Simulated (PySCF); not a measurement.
**Energy of KCl along an even scaling of the cell**

System: KCl (2 atoms in the cell).
Method: Kohn-Sham DFT of a periodic cell in Gaussian orbitals, LDA, DZVP-MOLOPT-SR/GTH-PBE, no spin polarisation (PySCF 2.14.0).

The 7 runs differ only in the geometry, by an even scaling of the cell at fixed fractional positions. The structure derives from an entry of the Crystallography Open Database.

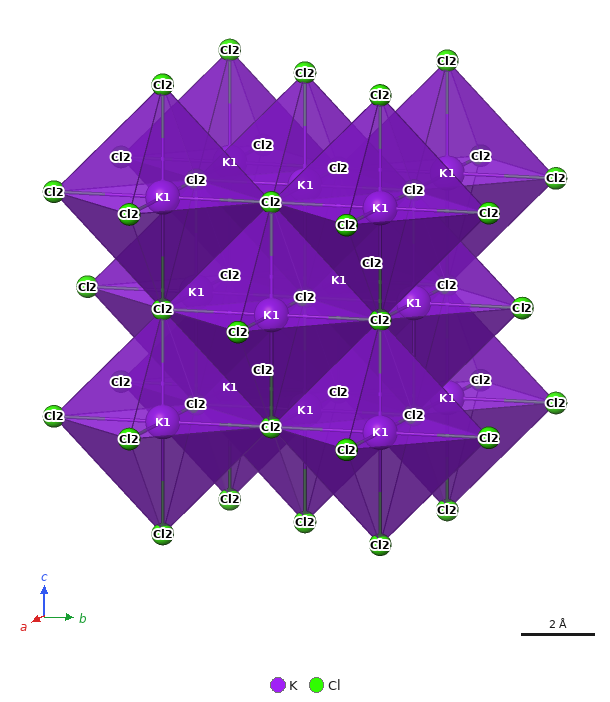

Figure 1. The structure of run 4 (polyhedral view of the cell 4 times as large as that of the calculation, set on its symmetry axes, seen slightly off an axis; polyhedra are completed across the faces of the cell; atoms are numbered from 1 in the order of the input). An atom can appear more than once, as a periodic image.

### Input of run 4
```python
import json
import numpy as np
from pyscf.pbc import gto, scf, dft, df

cell = gto.Cell()
cell.a = '''
  0.0000000000    3.1464700000    3.1464700000
  3.1464700000    0.0000000000    3.1464700000
  3.1464700000    3.1464700000    0.0000000000'''
cell.atom = '''
K    0.0000000000    0.0000000000    0.0000000000
Cl   3.1464700000    3.1464700000    3.1464700000'''
cell.unit = 'A'
cell.basis = {'Cl': 'DZVP-MOLOPT-SR-GTH-q7', 'K': 'DZVP-MOLOPT-SR-GTH-q9'}
cell.pseudo = {'Cl': 'GTH-PBE-q7', 'K': 'GTH-PBE-q9'}
cell.ke_cutoff = 86  # hartree
cell.exp_to_discard = 0.02
cell.precision = 1e-08
cell.space_group_symmetry = True
cell.symmorphic = False
cell.max_memory = 5880  # MB
cell.verbose = 4
cell.build()

res = {}
kpts = cell.make_kpts([3, 3, 3], space_group_symmetry=True, time_reversal_symmetry=True)
cell.space_group_symmetry = False  # the mesh holds the operations; no search on the supercells of the integral code
mf = dft.KRKS(cell, kpts, xc='LDA_X,LDA_C_PW')
mf = mf.multigrid_numint()
mf = mf.smearing(sigma=0.00183747, method='fermi')  # hartree
mf.conv_tol = 1e-07
mf.max_cycle = 60

mf.kernel()
res.update(converged=bool(mf.converged), e_tot=mf.e_tot, nelec=cell.nelectron, nao=cell.nao, mesh=list(map(int, cell.mesh)), a=cell.lattice_vectors().tolist(), coords=cell.atom_coords().tolist(),
           mo_energy=[np.real(x).tolist() for x in mf.mo_energy], mo_occ=[np.real(x).tolist() for x in mf.mo_occ])
res.update(e_free=mf.e_free, e_zero=mf.e_zero)
res.update(kpts=kpts.kpts_scaled_ibz.tolist(), weights=kpts.weights_ibz.tolist())
res['parts'] = {k: float(np.real(v)) for k, v in mf.scf_summary.items() if np.isscalar(v)}
json.dump(res, open('results.json', 'w'))
if not mf.converged:
    raise SystemExit('SCF not converged')

print('levels (eV)')
for i, kp in enumerate(res['kpts'][:40]):
    print('k %7.4f %7.4f %7.4f  ' % tuple(kp), ' '.join('%.3f' % (x * 27.211386) for x in res['mo_energy'][i][:13]))

mf = mf.to_khf()  # unfold to the whole mesh
kpts = mf.kpts
# Mulliken populations
dm, s = np.asarray(mf.make_rdm1()), np.asarray(mf.get_ovlp())
sites = cell.aoslice_by_atom()[:, 2:]
tot = np.einsum('kij,kji->i', dm, s).real / len(kpts)
res['mulliken'] = [cell.atom_charge(i) - tot[a0:a1].sum() for i, (a0, a1) in enumerate(sites)]
print('Mulliken charges', np.round(res['mulliken'], 5))
res['done'] = True
json.dump(res, open('results.json', 'w'))
```

Command:
```bash
OMP_NUM_THREADS=4 python -u run.py > log
```

Run 6 differs from it as follows:
```diff
-  0.0000000000    3.1464700000    3.1464700000
-  3.1464700000    0.0000000000    3.1464700000
-  3.1464700000    3.1464700000    0.0000000000'''
+  0.0000000000    3.1878756693    3.1878756693
+  3.1878756693    0.0000000000    3.1878756693
+  3.1878756693    3.1878756693    0.0000000000'''
-Cl   3.1464700000    3.1464700000    3.1464700000'''
+Cl   3.1878756693    3.1878756693    3.1878756693'''
```

### Results, with one run withheld

| run | volume per atom (Å³) | free energy per atom, from the lowest run given (meV) | gap on the mesh (eV) |
| --- | --- | --- | --- |
| 1 | 29.282 | 0.00 | 4.96 |
| 2 | 29.905 | 2.70 | 4.88 |
| 3 | 30.528 | 6.95 | 4.80 |
| 4 | 31.151 | 12.58 | 4.73 |
| 5 | 31.774 | 19.40 | 4.66 |
| 6 | 32.397 | ? | ? |
| 7 | 33.020 | 36.07 | 4.53 |

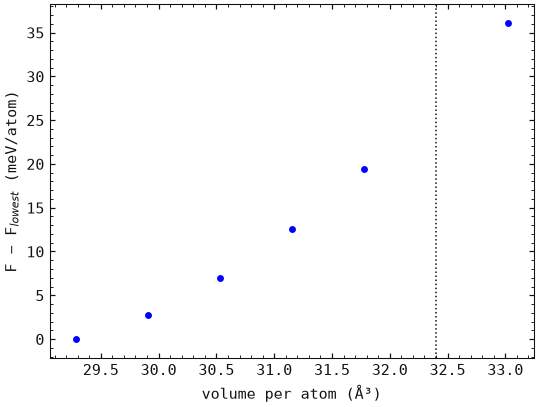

Figure 2. Free energy per atom of the runs given; the dotted line marks run 6.

Fit the runs given and predict run 6.

A cubic polynomial in V^(−2/3) (the Birch–Murnaghan form), fitted to the 6 runs given, misses them by under 0.01 meV per atom. With x = V^(−2/3) − 0.10155 Å⁻², it reads F = 10.172 − 4218.1 x + 3.9088e+05 x² + 1.9209e+06 x³ (meV per atom). At run 6 it gives 27.27 meV per atom, and the run itself gives 27.28. The fit has no minimum inside this range. The gap on the mesh goes, without turning, from 4.96 eV in run 1 to 4.53 eV in run 7; run 6 has 4.59 eV. These are gaps of this functional on this mesh, which can miss the band edges; they aren't the measured gap.

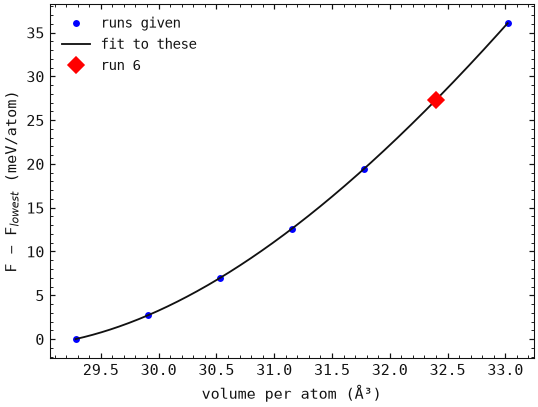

Figure 3. The fit and the withheld run.

### Output, shortened to warnings, some set-up lines, iterations and results (run 6)
```
k-points in IBZ                         weights
[...]
cycle= 1 E= -43.2189592480293  delta_E= -0.0658  |g|= 0.0266  |ddm|= 2.72
cycle= 2 E= -43.2189213636452  delta_E= 3.79e-05  |g|= 0.0276  |ddm|= 0.116
cycle= 3 E= -43.2190603342113  delta_E= -0.000139  |g|= 0.000917  |ddm|= 0.0606
cycle= 4 E= -43.2190604523406  delta_E= -1.18e-07  |g|= 0.000221  |ddm|= 0.00755
cycle= 5 E= -43.2190604598291  delta_E= -7.49e-09  |g|= 1.01e-05  |ddm|= 0.00167
    sigma = 0.00183747  Optimized mu = 0.125690007097  entropy = 5.74656471047e-15
nelec by numeric integration = 15.999999999990363
    Total E(T) = -43.2190604598197  Free energy = -43.2190604598197  E0 = -43.2190604598197
Extra cycle  E= -43.2190604598197  delta_E= 9.49e-12  |g|= 1.23e-05  |ddm|= 5.29e-05
converged SCF energy = -43.2190604598197
levels (eV)
k  0.0000  0.0000  0.0000   -26.896 -11.505 -10.170 -10.170 -10.170 0.513 0.513 0.513 5.107 9.178 9.178 9.178 9.779
k  0.6667  0.6667  0.0000   -26.887 -11.512 -10.210 -10.210 -10.160 -0.224 0.324 0.324 7.259 7.477 10.403 10.988 11.116
k  0.6667  0.6667  0.3333   -26.885 -11.560 -10.267 -10.198 -10.063 -0.209 -0.007 0.190 8.016 8.887 10.004 10.563 11.298
k  0.6667  0.6667  0.6667   -26.889 -11.649 -10.178 -10.178 -9.989 -0.353 0.260 0.260 7.036 8.568 10.307 10.307 10.976
Mulliken charges [ 0.50963 -0.50963]
```

Timing: 7 timed runs behind this (inputs of 2 atoms) needed 81 s to 1.7 min of wall time each (median 97 s), on 4 threads of Arm Neoverse V1. The hosts were shared with other jobs, which can slow a run.
